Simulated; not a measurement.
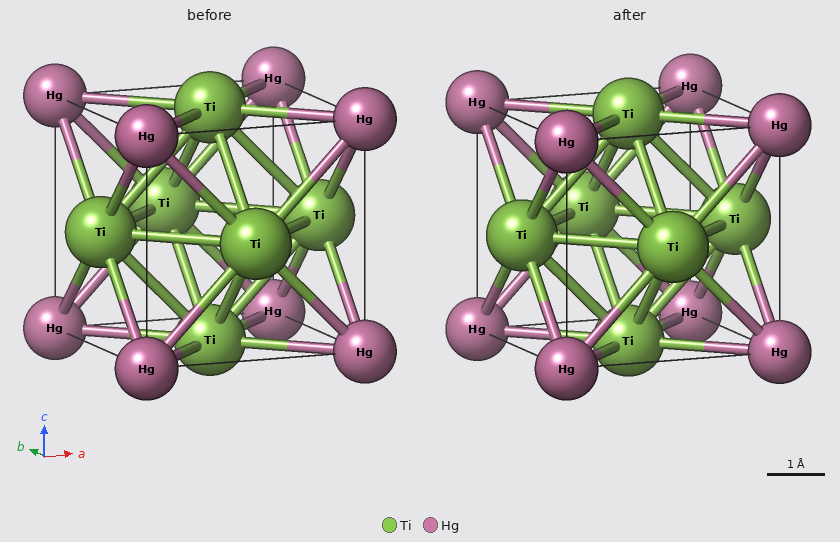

Left: a symmetric starting cell of Ti3Hg. Right: the same structure after one change, at the same scale. The picture is a ball-and-stick view of the cell of the calculation, seen slightly off an axis.

All numbers below come from DFT PBE, scalar-relativistic, plane waves, PAW. Set-up: plane-wave cutoff 420 eV; k-point mesh 10 × 10 × 10; occupations gaussian; smearing width 0.1 eV; no spin polarisation.

> What distinguishes the right structure from the left one?

All lengths are scaled by −2.4 % (volume −7.1 %), the atoms keeping their fractional coordinates. No relaxation follows. The starting cell wasn't computed here and needn't be at equilibrium, so pressure and forces aren't due to the change alone.

> What does the change do?

The pressure is 6.9 GPa (not all of it need come from the change, since the unchanged cell can be under pressure at this level too). All forces vanish by symmetry. Among the bonded contacts that change: Hg–Ti 2.945 → 2.874 Å, Ti–Ti 2.945 → 2.874 Å. The space group stays Pm-3m (No. 221).

The PBE single point behind this (4 atoms in its input) needed 6.1 s of wall time on one thread (processor not recorded). The program was a development build.
